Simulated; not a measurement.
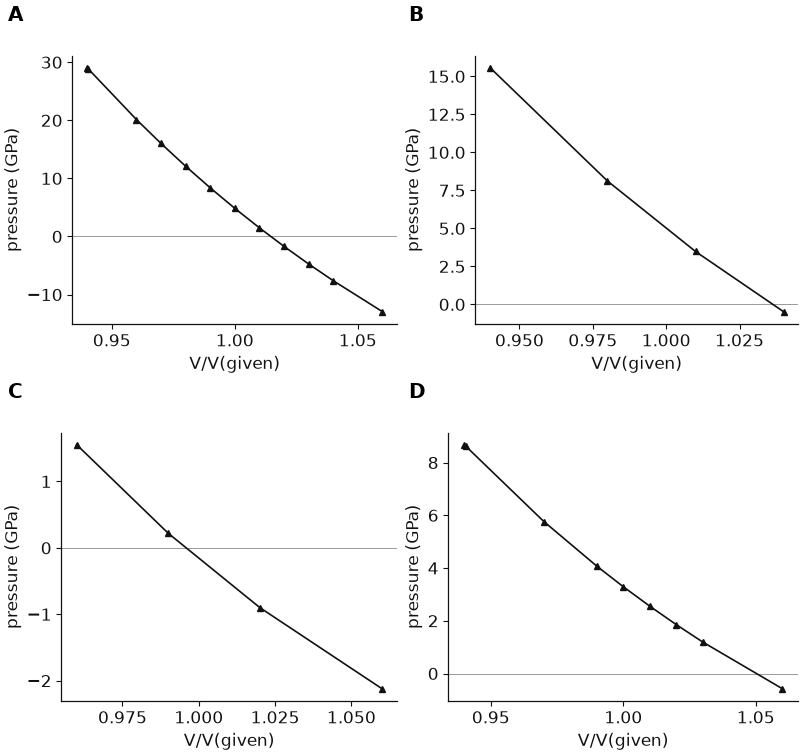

Each panel shows the pressure against V/V(given) for one of these solids: CdTe, P3_121 (No. 152), 32.4 Å³/atom; GaAs, F-43m (No. 216), 22.6 Å³/atom; TaC, Fm-3m (No. 225), 11.0 Å³/atom; ZnO, P6_3mc (No. 186), 11.9 Å³/atom.

Computed with an electronic-structure code: periodic Kohn-Sham DFT of a crystal at fixed atoms, scaled to the stated factor times the given cell; pressure positive in compression, energy less spherical unpolarised free atoms. Level: PBE.

Match the panels to the solids.

A is TaC (pressure from −12.9 GPa to 29.1 GPa); B is ZnO (pressure from −0.5 GPa to 15.6 GPa); C is CdTe (pressure from −2.121 GPa to 1.553 GPa); D is GaAs (pressure from −0.576 GPa to 8.677 GPa).

For CdTe, limits of the calculation: field gradient without spin-orbit coupling on heavy atoms; no spin-orbit coupling on heavy atoms; small gap, it may come from the mesh; the atomic fractions, and in a volume scan the shape, are frozen while scaling, which makes layered, chain and framework solids too stiff.

For GaAs, limits of the calculation: small gap, it may come from the mesh.

For TaC, limits of the calculation: no spin-orbit coupling on heavy atoms.

For ZnO, limits of the calculation: the atomic fractions, and in a volume scan the shape, are frozen while scaling, which makes layered, chain and framework solids too stiff.

Timing: 29 timed runs behind this (inputs of 2 to 6 atoms) took 2.9 to 29 s of wall time each (median 4.8 s), on 1 to 2 threads of various AMD EPYC, Arm Neoverse and Intel Xeon processors. Launch command of the longest: `dft run input.yaml --threads 1 --pin off --max-ram 2048MiB --backend cpu --events-out ev --progress --plain --runs-dir out`. The hosts were shared, and the program was a development build.
